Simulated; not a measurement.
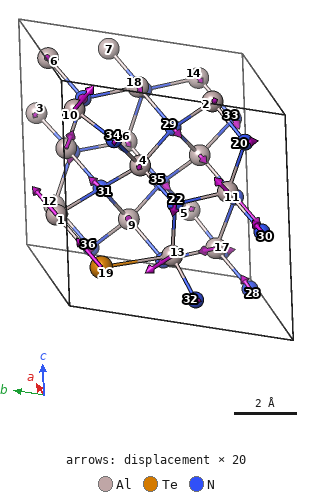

A relaxation of a defect cell of composition Al$_{18}$TeN$_{17}$ (cell charge +1). The starting structure is drawn; purple arrows show the displacements, 20 times their true length.

The picture is a ball-and-stick view of the cell of the calculation, seen from a free direction.

Theory: DFT PBEsol, scalar-relativistic, plane waves, PAW. (plane-wave cutoff 420 eV; k-point mesh 2 × 2 × 2; occupations gaussian; smearing width 0.02 eV; mesh shifted by (0.5, 0.5, 0.5); no spin polarisation; atoms relaxed in a fixed cell; force threshold 0.03 eV/Å; at most 40 steps)

Question: What did the optimiser do to the structure, and how much energy did it gain?

Answer: Over 6 geometry steps the energy falls by 0.168 eV per cell of the calculation. The largest force component goes from 0.85 to 0.0075 eV/Å. The largest moves, 0.070 Å, are those of Te and N atoms. Largest moves by element: Te 0.070 Å, N 0.069 Å, Al 0.067 Å. The lattice vectors keep their values. Some distances before and after: Al–N 2.432 → 2.296 Å, Al–Te 3.175 → 3.245 Å, Al–N 1.950 → 1.998 Å, Al–Te 2.399 → 2.373 Å. Bond angles that change, for instance: Te–Al–N 99.0° → 103.2°, N–Al–N 105.4° → 101.4°, N–Al–N 112.4° → 115.9°.

Limits of the set-up: the periodic images lie only 7.3 Å apart, so the values are limited by the cell's size; the cell is charged, on a uniform background, and energies carry no finite-size correction.

The PBEsol relaxation behind this (36 atoms in its input) took 18 s of wall time on 8 threads of Arm Neoverse V1, with a peak memory of 0.78 GiB. The command was `dft run input.yaml --threads 8 --pin off --max-ram 16384MiB --backend cpu --events-out ev --progress --plain --runs-dir out`. The host was shared, and the program was a development build.
